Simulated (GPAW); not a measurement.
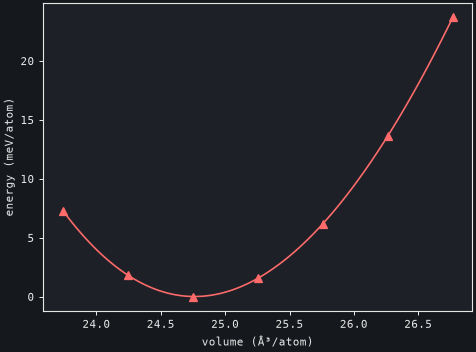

The picture above shows the energy against volume.

Calculation (GPAW 26.7.0): PAW DFT in plane waves, on a grid or in atomic orbitals, no spin polarisation; energies at scaled volumes of the given cell, shape and fractions fixed, counted from the fit's minimum, third-order Birch-Murnaghan fit. Level: PBE.

For which of these solids was it computed?
A. HgSe, Fm-3m (No. 225)
B. Sc, P4/nmm (No. 129)
C. LaS, Fm-3m (No. 225)

B, Sc: energy from 0.00 meV/atom to 23.69 meV/atom, V0 24.76 Å³/atom, B0 52.1 GPa. The others give: LaS, energy from 0.06 meV/atom to 42.13 meV/atom, V0 25.5 Å³/atom, B0 80.2 GPa; HgSe, energy from 0.02 meV/atom to 16.76 meV/atom, V0 24.45 Å³/atom, B0 57.5 GPa.

For HgSe, limits of the calculation: spin-orbit coupling left out, heavy elements.

For LaS, limits of the calculation: compensation charges of f shells cut short.

For Sc, limits of the calculation: the atomic fractions, and in a volume scan the shape, are frozen while scaling, which makes layered, chain and framework solids too stiff.

Timing: 3 timed runs behind this (PBE equation of state; inputs of 2 to 4 atoms) took 93 s to 6.7 min of wall time each, on one thread of Arm Neoverse V2 or Intel Xeon 6975P-C (Granite Rapids). The hosts were shared with other jobs, which can slow a run.
